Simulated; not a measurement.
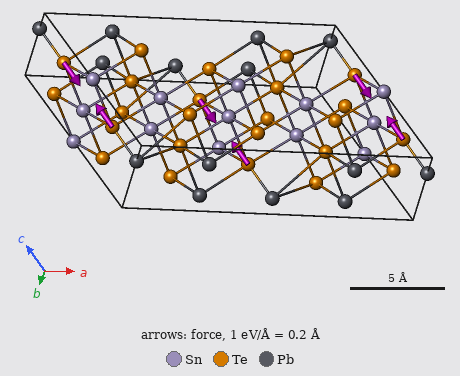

Starting geometry of a defect cell of composition Sn$_{4}$Te$_{8}$Pb$_{3}$ (started half-way along a vacancy jump, in the symmetry of that start) with the computed forces as purple arrows. Style: ball-and-stick. Shown: the conventional cell (2 times the calculation's cell), from a free direction. Lengths and directions refer to the drawn axes.

The calculation used DFT PBEsol, scalar-relativistic, plane waves, PAW. Settings: plane-wave cutoff 420 eV; k-point mesh 3 × 3 × 4; occupations gaussian; smearing width 0.1 eV; no spin polarisation; atoms relaxed in a fixed cell; force threshold 0.02 eV/Å; at most 60 steps.

### Is this structure relaxed? If not, where do the atoms go?

It isn't relaxed: the largest force vector, on Te atoms, is 8.00 eV/Å. The final displacements follow the starting forces only in part (cosine between the two patterns 0.74). The largest moves, 0.64 Å, are those of Te atoms. Largest moves by element: Te 0.64 Å, Sn 0.45 Å, Pb 0.23 Å. The cell stays as it was. Some distances before and after: Te–Te 4.406 → 3.118 Å, Pb–Te 2.302 → 2.946 Å, Pb–Te 3.927 → 3.656 Å, Sn–Te 3.149 → 3.348 Å. Among the angles between lasting bonds that change: Sn–Te–Sn 91.2° → 120.0°, Te–Sn–Te 88.8° → 60.0°, Te–Sn–Te 180.0° → 156.3°. After 6 accepted moves (7 points after the start) the energy has fallen by 4.238 eV per cell of the calculation. The largest force component goes from 6.6 to 0.0092 eV/Å. The line search rejected the trial step at point 6 of the run, counted from 0. The run took roughly 11 core-minutes on a shared host.
